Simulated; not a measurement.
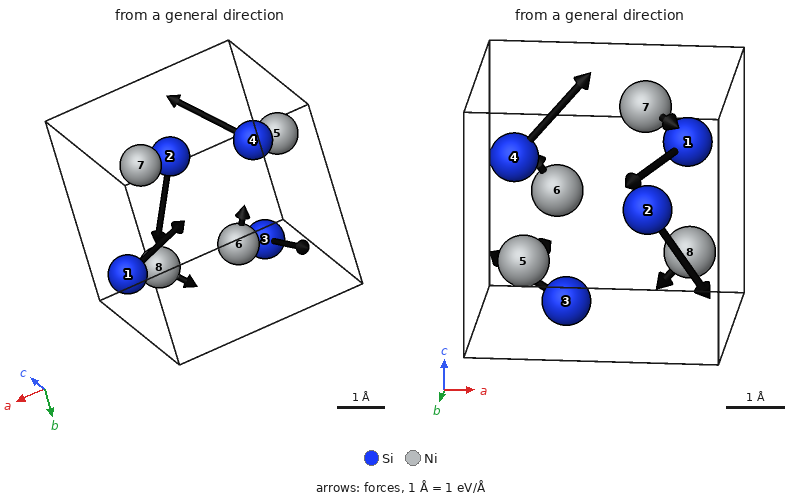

Shown here is a spheres-only view of the crystal, taken from two general directions. The frame is the simulation cell; atoms at its boundary are shown with their periodic copies. The arrows are the computed forces on the atoms.

System: SiNi. The calculation used DFT PBEsol, scalar-relativistic, plane waves, PAW, with an energy cutoff of 420 eV, k-points on a 10×10×10 grid, Gaussian smearing of 0.15 eV, no spin polarisation (a spin-restricted run, not always the ground state).

Do the forces show a relaxed structure?

Answer. No. The atoms still feel forces of up to about 1.7 eV/Å, far above a usual threshold of 0.01 to 0.03 eV/Å.

Which atom carries the strongest force?

Answer. All Si atoms, about 1.7 eV/Å.

How do the mean forces compare between the elements?

Answer. Mean magnitudes: about Si 1.7 eV/Å, Ni 0.51 eV/Å.

Starting structure: a structure as deposited in the Crystallography Open Database. The cell was then strained or its atoms displaced on purpose. A calculation with the program used it as input.

The PBEsol single point behind this (8 atoms in its input) took 15 s on 2 threads of virtual AMD Turin (Zen 5), with a peak memory of 0.57 GiB. Launch command: `dft run input.yaml --threads 2 --pin off --max-ram 5120MiB --backend cpu --events-out ev --progress --plain --runs-dir out`. The host was shared, and the program was a development build.
